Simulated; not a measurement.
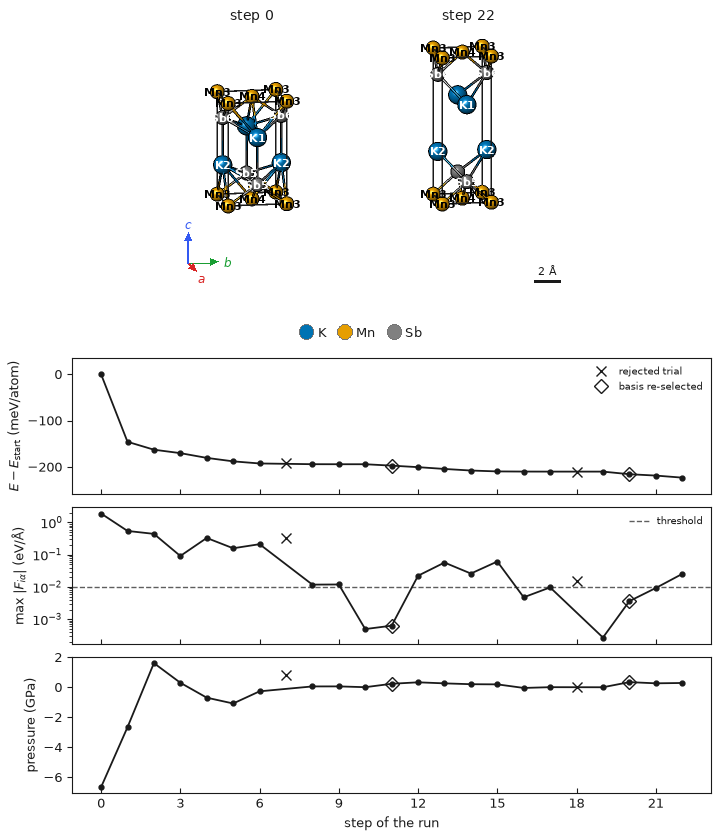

First and last geometry of a relaxation of a crystal of KMnSb (set up in P4/nmm), with the history of the run. The picture is a ball-and-stick view of the cell of the calculation, seen slightly off an axis.

Case: no spin polarisation.

Method: DFT PBE, scalar-relativistic, plane waves, PAW. Settings: plane-wave cutoff 420 eV; k-point mesh 8 × 8 × 6; occupations gaussian; smearing width 0.1 eV; no spin polarisation; cell and atoms relaxed; force threshold 0.01 eV/Å; at most 60 steps.

Question: Read the history and describe the run.

Answer: The run was cut off at its time limit before the relaxation converged, so the last structure is only a point on the way. The energy falls by 223 meV per atom in 18 accepted moves (22 points after the start). Largest force component: 1.9 eV/Å at the start, 0.025 eV/Å at the end. Pressure: −6.66 GPa at the start and 0.28 GPa at the end. The line search rejected the trial steps at points 7, 18 of the run, counted from 0. At 2 points the geometry stayed and the basis and grid were re-selected for the new cell (energy shift of 5.6 meV per atom at most each time). The largest moves relative to the cell, 0.57 Å, are those of Sb5 and Sb6. Sb5 goes along −c. By element the largest moves are Sb 0.57 Å, K 0.21 Å. Mn stays in place. The volume changes by −0.3 %, with a = b 4.629 → 3.871 Å (−16.4 %), c 8.121 → 11.576 Å (+42.5 %). Some distances before and after: K1–Sb5 3.736 → 6.103 Å, K1–Sb5 (another image) 4.385 → 5.473 Å, K1–Mn3 3.628 → 4.244 Å, Mn3–Mn4 3.273 → 2.737 Å. Near contacts open: K1–Sb5 (3.74 → 6.10 Å), K2–Sb6 (3.74 → 6.10 Å). Bond angles that change, for instance: Sb6–K1–Sb6 139.7° → 105.5°, Sb6–K1–Sb6 83.2° → 68.5°, Sb5–Mn3–Sb5 111.0° → 97.6°. The space group stays P4/nmm (No. 129). The run took 11 min on 1 thread of Arm Neoverse V2 (shared host), peak memory 0.67 GiB.
